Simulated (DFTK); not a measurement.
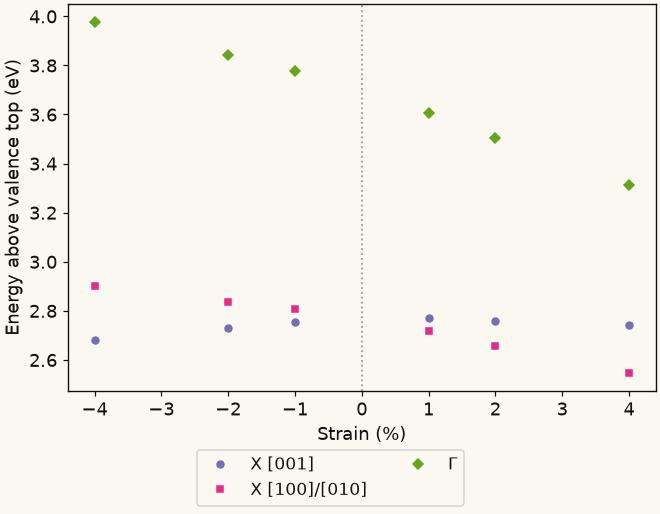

Lowest conduction level at each named k point, counted from the valence-band top at Γ. One run is left out (dotted line).

System: rocksalt MgS, space group Fm-3m (No. 225), 2 atoms in the primitive cell; unstrained, cubic a = 5.203 Å. The cell is strained along z by the value listed, with the other lengths fixed. The atoms keep their fractional positions. Points keep the names of the unstrained cell; those that the strain makes unlike carry their directions on the cubic axes x, y, z. Method: PBE, dojo.nc.sr.pbe.v0_4_1.standard.upf (PBE), no spin polarisation, no spin-orbit coupling, 6×6×6 k mesh, 1143 eV cutoff, Fermi-Dirac smearing of 0.05 eV (DFTK 0.8.2).

| strain | X [001] (eV) | X [100]/[010] (eV) | Γ (eV) |
| --- | --- | --- | --- |
| −4 % | 2.68 | 2.90 | 3.98 |
| −2 % | 2.73 | 2.84 | 3.84 |
| −1 % | 2.76 | 2.81 | 3.78 |
| +1 % | 2.77 | 2.72 | 3.61 |
| +2 % | 2.76 | 2.66 | 3.50 |
| +4 % | 2.74 | 2.55 | 3.31 |

Q: What does the missing run, at 0 %, give?

A: Fits through the other points give 2.76 eV at X [001], 2.76 eV at X [100]/[010] and 3.69 eV at Γ (parabolas). The run itself gives 2.78, 2.78 and 3.71 eV, within 0.02 eV of the estimates.

Q: How does the strain split the X points of the conduction band?

A: Unstrained, the X points are equivalent. At −4 % the lowest conduction level is 2.68 eV at X [001] and 2.90 eV at X [100]/[010] above the valence top, a splitting of 0.22 eV, or 54 meV for each 1 % of strain on average.

The strain splits the threefold valence top at Γ, and levels count from its highest part. LDA, GGA and most meta-GGA functionals understate gaps.

Cost: 7 timed runs behind this (PBE single point; inputs of 2 atoms) took 74 s to 2 min of wall time each (median 1.8 min), on one thread of AMD EPYC 7R43 (Zen 3). Launch command: `julia --threads=1 run.jl`. The hosts were shared with other jobs, which can slow a run.
